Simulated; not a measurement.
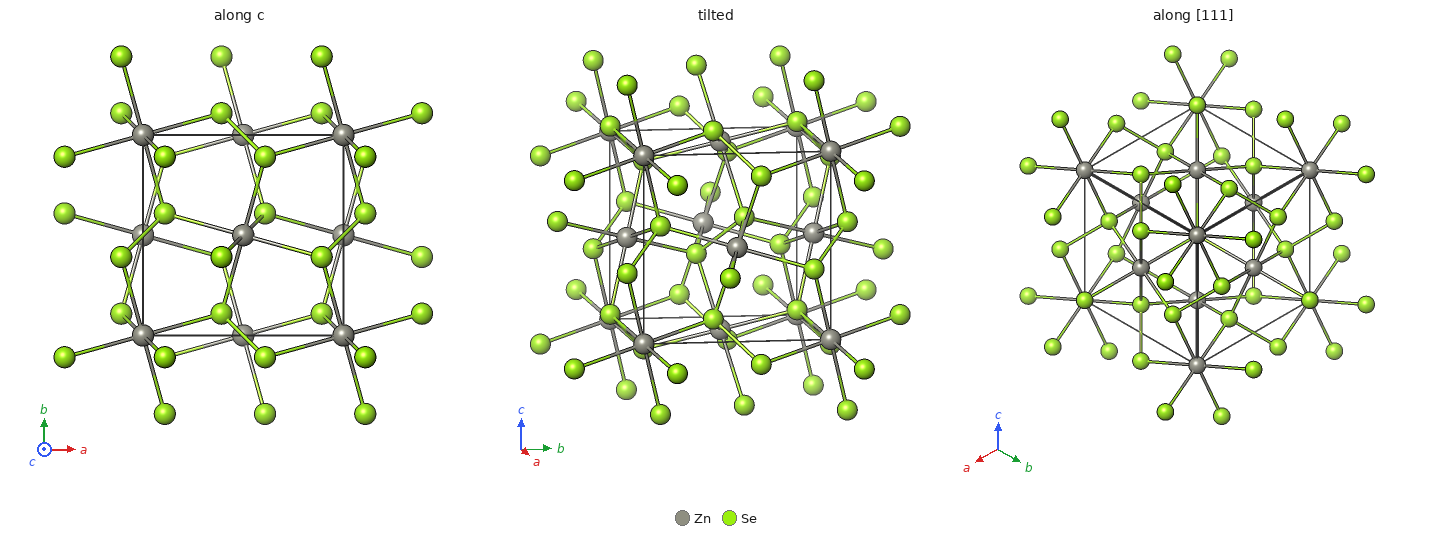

We look at a ball-and-stick model of the crystal along the c axis, slightly off an axis and along [111]. Thin lines show the conventional unit cell, with boundary atoms drawn in all their periodic places. Some neighbours outside the box are added. Cell: a = 6.364 Å, b = 6.364 Å, c = 6.364 Å, α = 90.00°, β = 90.00°, γ = 90.00°.

Characterise what is shown.

It has the composition ZnSe$_{2}$. The structure has Pa-3 (No. 205) symmetry and a primitive cubic lattice. The arrangement is known as pyrite. Content of the cell: 4 Zn, 8 Se (Z = 4). Each Zn has six Se in an octahedral arrangement at about 2.7 Å. Around each Se lie three Zn and one Se in a distorted tetrahedral arrangement (about 2.7 Å to Zn, 2.4 Å to Se). The bonds build a three-dimensional framework.

The structure was taken from a structure listed in the Materials Project. The picture shows the end point of a geometry optimisation with DFT PBE, scalar-relativistic, plane waves, PAW.

The PBE cell relaxation behind this (12 atoms in its input) took 37 s of wall time on one thread of Intel Xeon 6975P-C (Granite Rapids), with a peak memory of 0.66 GiB. The host was shared with other jobs. The program was a development build.
